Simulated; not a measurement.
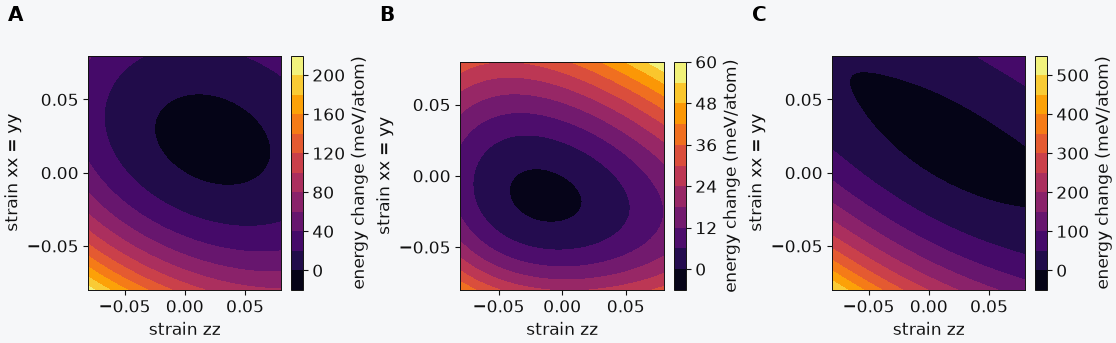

Each panel shows the map of the energy change over strain zz and strain xx = yy for one of these solids: CsI, Pm-3m (No. 221), 47.6 Å³/atom; LiH, Fm-3m (No. 225), 8.4 Å³/atom; Pb, Fm-3m (No. 225), 30.1 Å³/atom.

Computed with an electronic-structure code: biaxial strain in the xy plane and strain along z of a crystal, fractional coordinates fixed, by plane-wave density functional theory with PAW datasets, free energies less that of the undisturbed cell, pressure positive in compression. Level: PBE, no spin polarisation.

**Match the panels to the solids.**

A is CsI (energy change from −4 meV/atom to 209 meV/atom); B is LiH (energy change from 0.00 meV/atom to 58.99 meV/atom); C is Pb (energy change from −11 meV/atom to 500 meV/atom).

For CsI, limits of the calculation: reference crystal is not relaxed.

For LiH, limits of the calculation: reference crystal is not relaxed.

For Pb, limits of the calculation: reference crystal is not relaxed.

Time and hardware: 73 of the runs behind this (PBE single point) took 0.43 to 9.8 s of wall time each (median 3.4 s), on one thread of Arm Neoverse V1 or Arm Neoverse V2. The hosts were shared with other jobs. The program was a development build.
